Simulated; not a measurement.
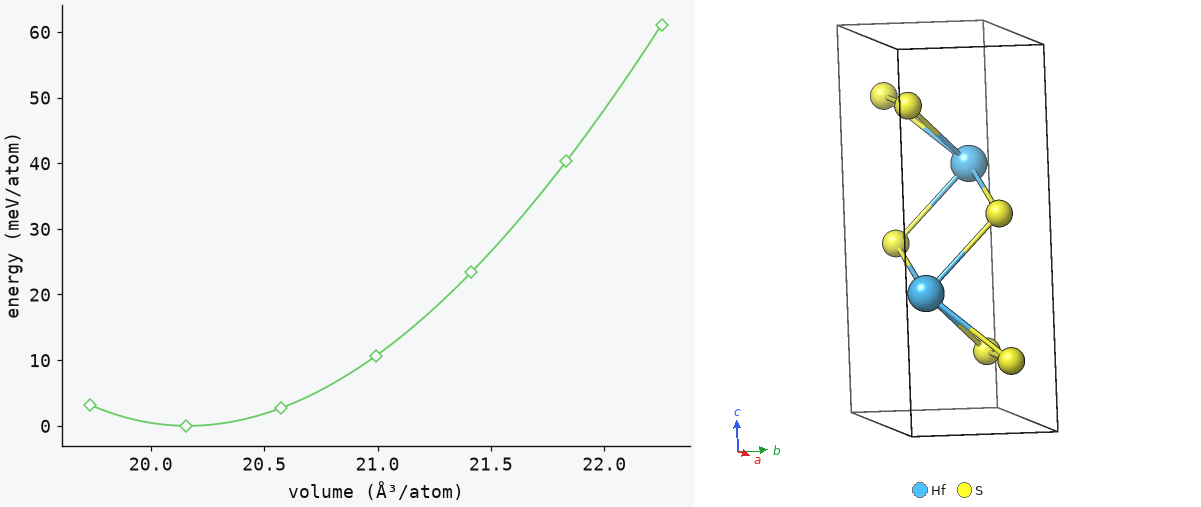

Plotted: energy against volume for HfS₃, space group P2_1/m (No. 11). The conventional cell is drawn beside the plot.

Starting cell:
```yaml
crystal:
  lattice:
    - [5.13401, 0.00000, 0.00000]
    - [0.00000, 3.59888, 0.00000]
    - [-1.20588, 0.00000, 9.08945]
  atoms:
    - { symbol: Hf, position: [0.71442, 0.25000, 0.34864] }
    - { symbol: Hf, position: [0.28558, 0.75000, 0.65136] }
    - { symbol: S, position: [0.47284, 0.75000, 0.17805] }
    - { symbol: S, position: [0.52716, 0.25000, 0.82195] }
    - { symbol: S, position: [0.76230, 0.75000, 0.55190] }
    - { symbol: S, position: [0.23770, 0.25000, 0.44810] }
    - { symbol: S, position: [0.12427, 0.25000, 0.82182] }
    - { symbol: S, position: [0.87573, 0.75000, 0.17818] }
```

Computed with an electronic-structure code: plane-wave DFT, no spin polarisation; energies at scaled volumes of the given cell, shape and fractions fixed, counted from the fit's minimum, third-order Birch-Murnaghan fit. Level: LDA.

```
       setting        value
        k mesh        5×7×3
   occupations  Fermi–Dirac
smearing width      0.05 eV
    potentials   built-in PAW
   wave cutoff       420 eV
density cutoff      1680 eV
```

This calculation gives: equilibrium volume 20.16 Å³/atom and bulk modulus 107 GPa.

Now the level changes from LDA to PBEsol. How do these quantities change?

The equilibrium volume rises from 20.16 to 20.67 Å³/atom (+2.5 %) and the bulk modulus falls from 107 to 101 GPa (−5.6 %).

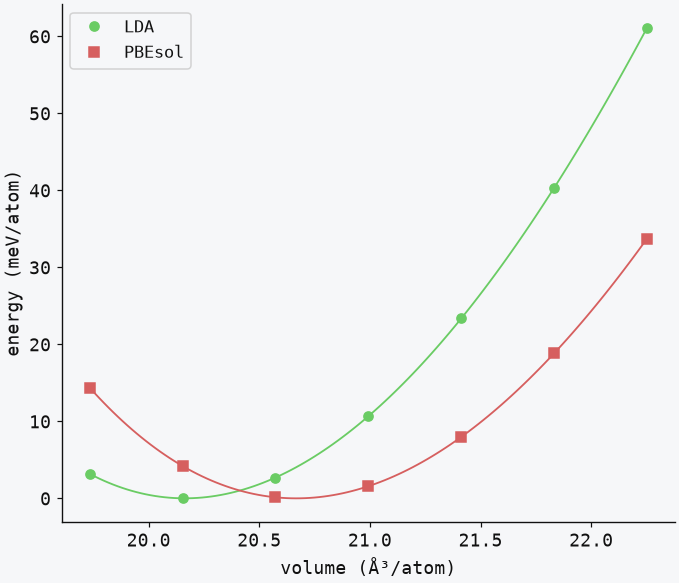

The two results together.

For both, limits of the calculation: the atomic fractions, and in a volume scan the shape, are frozen while scaling, which makes layered, chain and framework solids too stiff.

V0 and the bulk modulus come from third-order Birch–Murnaghan fits.

Wall times with 8 atoms in the input: PBEsol single point (7 runs), 4.7 to 7.4 s each; LDA single point (7 runs), 4.9 to 7.8 s each; PBEsol equation of state, 38 s; LDA equation of state, 40 s. They ran on 4 threads of Arm Neoverse V1. Each time covers all that its run computed. The hosts were shared, and the program was a development build.
